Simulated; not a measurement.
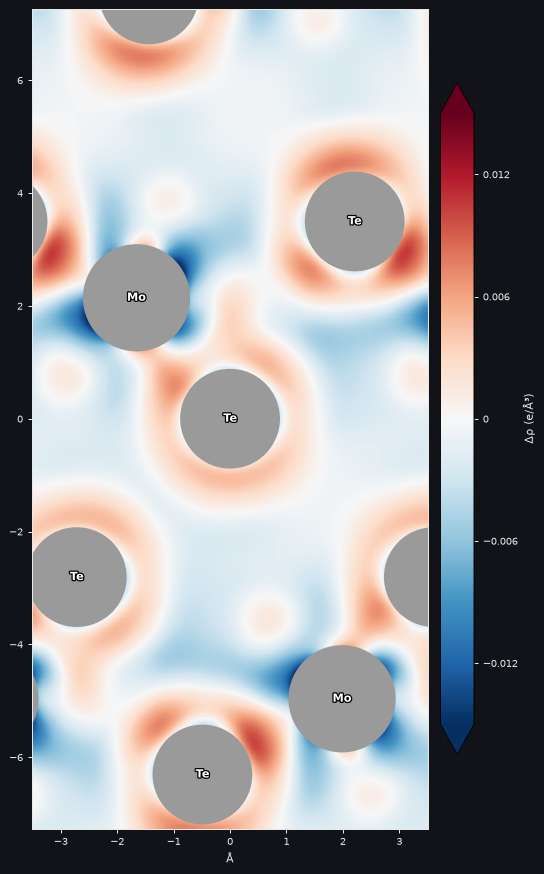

Te2Mo: difference of two self-consistent densities at the same geometry, ρ(r2SCAN) − ρ(PBE), on the (010) plane of the conventional cell. Grey discs cover the cores, where the PAW densities can't be compared. Cores are masked to 0.9 Å (Te) and 1.0 Å (Mo).

Space group P2_1/m. Spin-orbit coupling, left out here, splits and shifts the levels of such heavy elements, by tenths of an eV up to several eV.

Both runs: unnamed code, scalar-relativistic, plane waves and PAW, same cutoff, k-points and PAW files (made with PBE).

Q: What differs between the two levels of theory?

A: Against PBE, and outside the masked cores, the largest gain lies at the edge of the masked core of Mo, and the largest loss lies at the edge of the masked core of Mo.
Bader charges are Te −0.28 and Mo +0.55 e with PBE and Te −0.32 and Mo +0.64 e with r2SCAN.
At this volume the pressure is 3 GPa with PBE and 2 GPa with r2SCAN.

Run times: 63 s (r2SCAN) and 53 s (base cell), on 2 threads of Intel(R) Xeon(R) 6975P-C (Granite Rapids), with other jobs on the host.
